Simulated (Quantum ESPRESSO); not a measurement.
**Energy of WTe2 along an even scaling of the cell**

System: WTe2 (Pmn2₁, 12 atoms in the cell).
Method: Kohn-Sham DFT of a periodic cell, LDA, GBRV 1.5 LDA, no spin polarisation (Quantum ESPRESSO 7.5).

The 7 runs differ only in the geometry, by an even scaling of the cell at fixed fractional positions. The structure derives from an entry of the Crystallography Open Database.

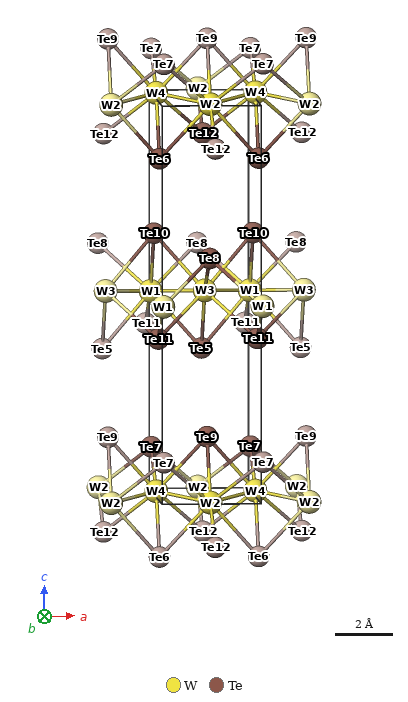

Figure 1. The structure of run 4 (ball-and-stick view of the cell of the calculation, seen at an oblique angle; neighbours outside the cell are drawn fainter; atoms are numbered from 1 in the order of the input).

## Input of run 4
```
&CONTROL
  calculation = 'scf'
  prefix = 'pwscf'
  outdir = './tmp'
  pseudo_dir = './pseudo'
  tprnfor = .true.
  tstress = .true.
  disk_io = 'nowf'
/
&SYSTEM
  ibrav = 0
  nat = 12
  ntyp = 2
  ecutwfc = 45
  ecutrho = 360
  nbnd = 67
  occupations = 'smearing'
  smearing = 'fd'
  degauss = 0.00367493
/
&ELECTRONS
  conv_thr = 2.4d-09
  electron_maxstep = 120
  mixing_beta = 0.5
/
ATOMIC_SPECIES
W    183.8400 w_lda_v1.2.uspp.F.UPF
Te   127.6000 te_lda_v1.uspp.F.UPF
CELL_PARAMETERS angstrom
   3.4960000000    0.0000000000    0.0000000000
   0.0000000000    6.2820000000    0.0000000000
   0.0000000000    0.0000000000   14.0700000000
ATOMIC_POSITIONS crystal
W      0.0000000000    0.9005000000    0.5000000000
W      0.5000000000    0.0995000000    0.0000000000
W      0.5000000000    0.5414000000    0.5149000000
W      0.0000000000    0.4586000000    0.0149000000
Te     0.5000000000    0.8002000000    0.3600000000
Te     0.0000000000    0.1998000000    0.8600000000
Te     0.0000000000    0.8517000000    0.1107000000
Te     0.5000000000    0.1483000000    0.6107000000
Te     0.5000000000    0.3559000000    0.1551000000
Te     0.0000000000    0.6441000000    0.6551000000
Te     0.0000000000    0.2941000000    0.4035000000
Te     0.5000000000    0.7059000000    0.9035000000
K_POINTS automatic
6 4 1 0 0 0
```

Command:
```bash
OMP_NUM_THREADS=1 mpirun -n 2 pw.x -in pw.in > pw.out
```

Run 2 differs from it as follows:
```diff
-   3.4960000000    0.0000000000    0.0000000000
-   0.0000000000    6.2820000000    0.0000000000
-   0.0000000000    0.0000000000   14.0700000000
+   3.4487509647    0.0000000000    0.0000000000
+   0.0000000000    6.1970977004    0.0000000000
+   0.0000000000    0.0000000000   13.8798415543
```

## Results, with one run withheld

```csv
run,volume per atom (Å³),"free energy per atom, from the lowest run given (meV)",pressure (GPa),gap on the mesh (eV)
1,24.205,14.56,4.55,0.10
2,24.720,?,?,?
3,25.235,0.00,−0.75,0.07
4,25.750,4.63,−2.98,0.05
5,26.265,15.98,−4.97,0.04
6,26.780,33.48,−6.74,0.00
7,27.295,56.37,−8.31,0.00
```

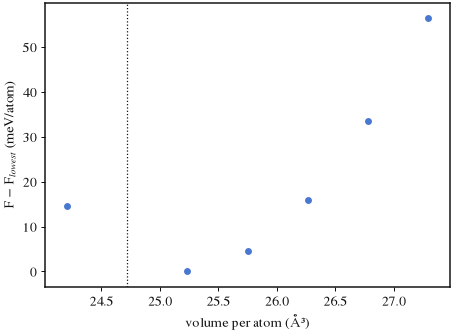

Figure 2. Free energy per atom of the runs given; the dotted line marks run 2.

Estimate the energy of run 2 from the others.

A cubic polynomial in V^(−2/3) (the Birch–Murnaghan form), fitted to the 6 runs given, misses them by at most 0.02 meV per atom. With x = V^(−2/3) − 0.11427 Å⁻², it reads F = 7.0281 − 6544.6 x + 1.5062e+06 x² + 3.3891e+06 x³ (meV per atom). At run 2 it gives 3.02 meV per atom, and the run itself gives 3.07. The slope of the fit gives a pressure −dF/dV of 2.21 GPa there, and the run prints 1.75 GPa. The two needn't agree exactly: the fit is approximate, and the printed stress carries an error of its own. The fit has its minimum at 25.172 Å³ per atom, where V d²F/dV² gives 117 GPa. Cell shape and fractional positions are held, so this is the stiffness under even scaling; the relaxed bulk modulus wasn't computed and can be far lower in a crystal of layers, chains or molecules like this one. The gap on the mesh lies between 0.00 eV (run 6) and 0.10 eV (run 1); run 2 has 0.08 eV. These are gaps of this functional on this mesh, which can miss the band edges; they aren't the measured gap.

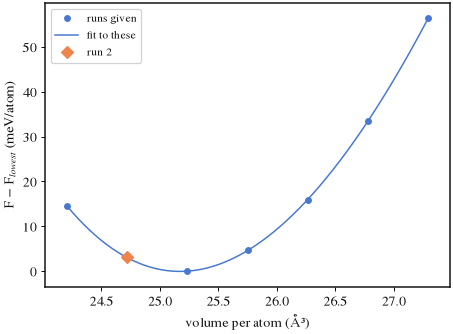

Figure 3. The fit and the withheld run.

## Some lines of the output (run 2)
```
[...]
     total energy              =    -849.32469853 Ry
     total energy              =    -849.32723127 Ry
     total energy              =    -849.32805626 Ry
     total energy              =    -849.32861349 Ry
     total energy              =    -849.32872086 Ry
     total energy              =    -849.32874643 Ry
     total energy              =    -849.32874529 Ry
     total energy              =    -849.32874666 Ry
     total energy              =    -849.32874688 Ry
     the Fermi energy is    10.5734 ev
!    total energy              =    -849.32874689 Ry
     The total energy is F=E-TS. E is the sum of the following terms:
     Computing stress (Cartesian axis) and pressure
          total   stress  (Ry/bohr**3)                   (kbar)     P=       17.47
```

Notes on the run: negative rho. Points of doubt noted for this run: coarse mesh. Spin–orbit coupling is left out, which matters for W.

Cost: 7 timed runs behind this (LDA single point; inputs of 12 atoms) took 3.3 to 3.7 min of wall time each (median 3.6 min), on 2 MPI ranks of Arm Neoverse V1. The hosts were shared with other jobs, which can slow a run.
